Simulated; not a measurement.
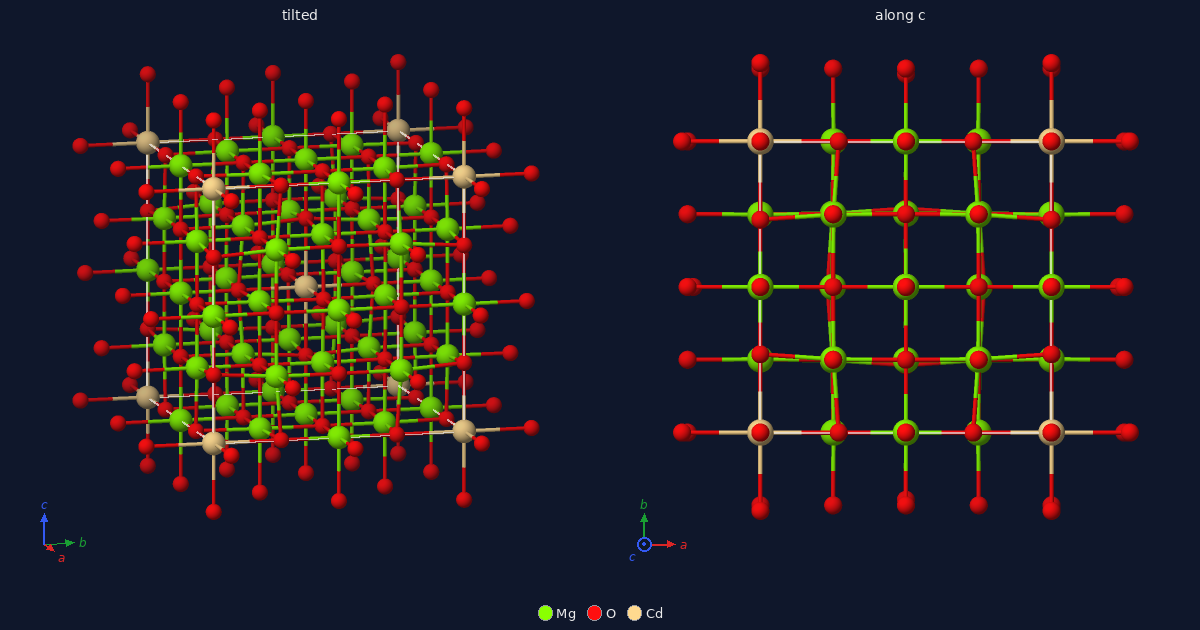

A ball-and-stick picture of a crystal structure, seen slightly off an axis and along the c axis. The frame is the drawn cell (a repeat of the simulation cell); atoms at its boundary are shown with their periodic copies. Some atoms of the next cells are drawn as well.

Describe the arrangement of the atoms.

Chemical formula Mg15CdO16. Within 0.01 Å the space group is Im-3m (No. 229), body-centred cubic. Content of the cell: 30 Mg, 2 Cd, 32 O (Z = 2). Around each Mg lie six O in a distorted octahedral arrangement. Cd is surrounded by six O in an octahedral arrangement. The bonds build a three-dimensional framework.

The structure was taken from a structure listed in the Materials Project, repeated into a supercell with a point defect put in. The atoms were relaxed in a fixed cell with DFT PBE, scalar-relativistic, plane waves, PAW.

The PBE relaxation behind this (32 atoms in its input) took 2.5 min of wall time on 4 threads of Intel Xeon at 2.5 GHz (Skylake/Cascade Lake), with a peak memory of 1.4 GiB. The host was shared with other jobs. The program was a development build.
